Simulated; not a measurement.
System: AlCu₃, space group Pmmn (No. 59).

The given structure:
```
Al Cu
1.0
     4.17560    0.00000    0.00000
     0.00000    5.11830    0.00000
     0.00000    0.00000    4.47270
Al Cu
2 6
Direct
  0.00000 0.00000 0.66420
  0.50000 0.50000 0.33580
  0.00000 0.50000 0.66810
  0.50000 0.00000 0.33190
  0.00000 0.25100 0.16390
  0.00000 0.74900 0.16390
  0.50000 0.24900 0.83610
  0.50000 0.75100 0.83610
```

Calculation: volume, enthalpy and cell of a crystal along a series of hydrostatic pressures at zero temperature, keeping its symmetry; changes are against the given cell; the k mesh follows the cell and the gap; plane waves with PAW datasets, Γ-centred k mesh. Level: PBEsol, no spin polarisation.

```csv
setting,value
wave cutoff,420 eV
occupations,Gaussian
k mesh at zero pressure,8×8×8
smearing width at zero pressure,0.1 eV
```

Predict the volume change, change of a and change of b against applied pressure. The applied pressure takes the values −3, 0, 3, 8, 15, 30 GPa.

The volume change falls from 2.08 % at applied pressure −3 GPa to −13.17 % at 30 GPa. The change of a falls from 0.65 % at applied pressure −3 GPa to −4.52 % at 30 GPa. The change of b falls from 0.72 % at applied pressure −3 GPa to −4.62 % at 30 GPa. The solid is metallic at every point.

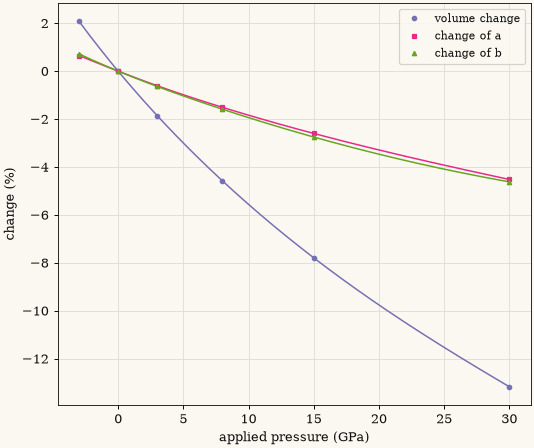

Cost: 6 timed runs behind this (inputs of 8 atoms) took 1.8 to 2.4 min of wall time each (median 2 min), on 2 threads of Arm Neoverse V2 or Intel Xeon Platinum 8375C (Ice Lake). Of these: PBEsol cell relaxation, 1.8 min. Launch command: `dft run input.yaml --threads 2 --pin off --max-ram 5120MiB --backend cpu --events-out ev --progress --plain --runs-dir out`. The hosts were shared, and the program was a development build.
